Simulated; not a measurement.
# Run report: CaGaN, single-point calculation

- system: CaGaN (12 atoms in the cell)
- method: DFT, PBE, plane waves, PAW

The structure derives from an entry of the Crystallography Open Database. The run did not end well.

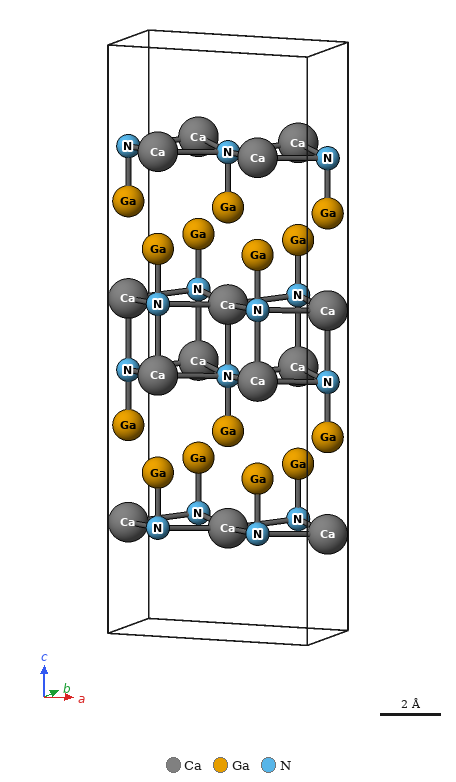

**Figure 1.** The input geometry (ball-and-stick view of the 2 × 1 repeat of the cell, with the vacuum cut short, seen slightly off an axis). Near neighbours in the crystal (not all of them lie inside the picture): Ca has 4 N at 2.55 Å; Ca has 5 N at 2.41 to 2.55 Å; Ga has 1 N at 1.86 Å; N has 4 Ca at 2.55 Å and 1 Ga at 1.86 Å; N has 5 Ca at 2.41 to 2.55 Å and 1 Ga at 1.86 Å.

**Input file**
```yaml
crystal:
  lattice:
    - [-3.5933510756, 0.0, 0.0]
    - [0.0, -3.5933510756, 0.0]
    - [0.0, 0.0, 21.1080553539]
  atoms:
    - { symbol: Ca, position: [0.0, 0.5, 0.0531732949] }
    - { symbol: Ca, position: [0.0, 0.5, 0.4110474595] }
    - { symbol: Ca, position: [0.5, 1.0, 0.6625750344] }
    - { symbol: Ca, position: [0.5, 1.0, 0.3047008698] }
    - { symbol: Ga, position: [1.0, 0.5, 0.5664754837] }
    - { symbol: Ga, position: [1.0, 0.5, 0.2086013191] }
    - { symbol: Ga, position: [0.5, 0.0, 0.1492728456] }
    - { symbol: Ga, position: [0.5, 0.0, 0.5071470102] }
    - { symbol: "N", position: [1.0, 0.5, 0.6547121152] }
    - { symbol: "N", position: [1.0, 0.5, 0.2968379506] }
    - { symbol: "N", position: [0.5, 1.0, 0.0610362141] }
    - { symbol: "N", position: [0.5, 1.0, 0.4189103787] }
  symmetry: { detect: false }
basis:
  ecutwfc: 420
kpoints:
  mp_grid: { grid: [13, 13, 3] }
hamiltonian:
  xc: pbe
scf:
  occupations: { method: gaussian, width: 0.15 }
  convergence: { dr2_threshold: 1.0e-06 }
output:
  forces: true
  eigenvalues: true
  stress: true
```

Run as:
```bash
dft run input.yaml --threads 2 --pin off --max-ram 5120MiB --backend cpu --events-out ev --progress --plain --runs-dir out
```

**The program's output**
```
Warning: scf.convergence.dr2_threshold = 1e-6 eV is looser than this run's default, which is 1e-7 eV or tighter. The error in the forces grows as the threshold's square root, so leave the key out unless less accurate forces are enough
Warning: output.stress: scf.convergence.dr2_threshold = 1e-6 eV is looser than the 1.2e-9 eV advised for a printed stress (1e-10 eV for each atom of the cell: 12). What an SCF threshold leaves in a stress goes as its square root, and in the free energy as the threshold itself, and one threshold admits the most on a small cell: of the crystals measured, under no hybrid functional and no lock of the moments, on runs that ended without the residual-converged pass, on stresses that held no estimate of that error, the worst erred by over 100 MPa in a component at 1e-7 eV an atom and by under 5 at 1e-10. Set scf.convergence.dr2_threshold to 1.2e-9 eV or tighter. The threshold is an SCF's pass mark: one that does not reach it within its budget of iterations ends unconverged, or closes short of it on a stop that the run arms, and scf.convergence.dr2_threshold's page says what that costs each kind of run
Engine: dft, aarch64-unknown-linux-gnu
Pseudopotentials: kind: paw
Pseudopotential: Ca, paw, valence charge 10, recommended cutoff 420 eV (normal), Ca.paw
Pseudopotential: Ga, paw, valence charge 13, recommended cutoff 420 eV (normal), Ga.paw
Pseudopotential: N, paw, valence charge 5, recommended cutoff 420 eV (normal), N.paw
Functional definition: PBE
  parameter kappa = 0.804
  parameter beta = 0.06672455060314922
  exchange = pbe_x(kappa = kappa, mu = beta*pi^2/3)
  correlation = pbe_c(beta = beta)
Crystal: 12 atoms, lattice volume = 272.551 Å³
Basis set: ecut = 420 eV, 5279 PW (Γ), exchange–correlation on 50×50×288 points (8 copies of the dense FFT grid, shifted against one another)
Bands: 68, of which v1, the nominal top of the filled ones, is band 56 counted from 1 (55 counted from 0)
Symmetry: 1 space group operations
k-points: 254 of 507 (time reversal used)
Non-local potential: Ca, projectors of the file, l = 0: 3, l = 1: 2, l = 2: 2
Non-local potential: Ga, projectors of the file, l = 0: 2, l = 1: 2, l = 2: 3, l = 3: 1
Non-local potential: N, projectors of the file, l = 0: 2, l = 1: 2, l = 2: 1
PAW form: soft (Blöchl's): semilocal exchange-correlation on the pseudo side does not see the compensation charge
PAW one-centre angular grid: Ca, 110 points (default); XC on 64 Gauss nodes
PAW one-centre angular grid: Ga, 590 points (default); XC on 64 Gauss nodes
PAW one-centre angular grid: N, 110 points (default); XC on 64 Gauss nodes
Initial density: superposition of atomic densities (neutral atoms: chi_scale 0, normalization atom), corrected by the library's trained network
Initial wavefunctions: pseudopotential atomic-orbital guess
Functional: x = pbe(κ = 0.804, μ = 0.2195149727645171), c = pbe(β = 0.06672455060314922)
SCF iter   1: F=—  HF=-23942.815091 eV  |F-HF|=—  |Δ(HF+E_count)|=         —  Δρ=1.58e-3  dr2=2.02e-2  ethr=1.77e-3  ⟨swp⟩=8.9  Hψ=72341  notcnv=0
preconditioner: auto → LDOS  [metal: Δε(μ)=0.067 eV  Ē_g=15.245 eV  σ=0.150 eV  W_gap=0.25  n_scr=58 (ndim 8)  ℏωp=22.9 eV  f_vac=0.264  D(μ)=1.32/eV (n_scr^D=6)  β→1.0]
SCF iter   2: F=—  HF=-23942.817203 eV  |F-HF|=—  |Δ(HF+E_count)|=   2.11e-3  Δρ=1.09e-3  dr2=1.02e-2  ethr=1.80e-5  ⟨swp⟩=2.2  Hψ=33122  notcnv=0  defer=136
Error: SIGTERM received: cancelled by the caller after 2 completed SCF iterations
```

**Outcome**

| quantity | value |
| --- | --- |
| outcome | stopped at the time limit |
| space group (tolerance 0.01 Å) | P4/nmm (129) |
| hardware | 2 threads of Arm Neoverse V1, 24 GiB of memory available, shared host |
| wall time | 77 s (CPU time 2.6 min) |
| peak memory | 2.7 GiB |

**Diagnosis**

Settings chosen away from the usual ones: scf.convergence.dr2_threshold set to 1e-06; crystal.symmetry set to {"detect": false}. The run was cut off by its time limit, so the output is incomplete. The program warns: the SCF threshold is loose for the printed forces; the SCF threshold is looser than advised for the printed stress.
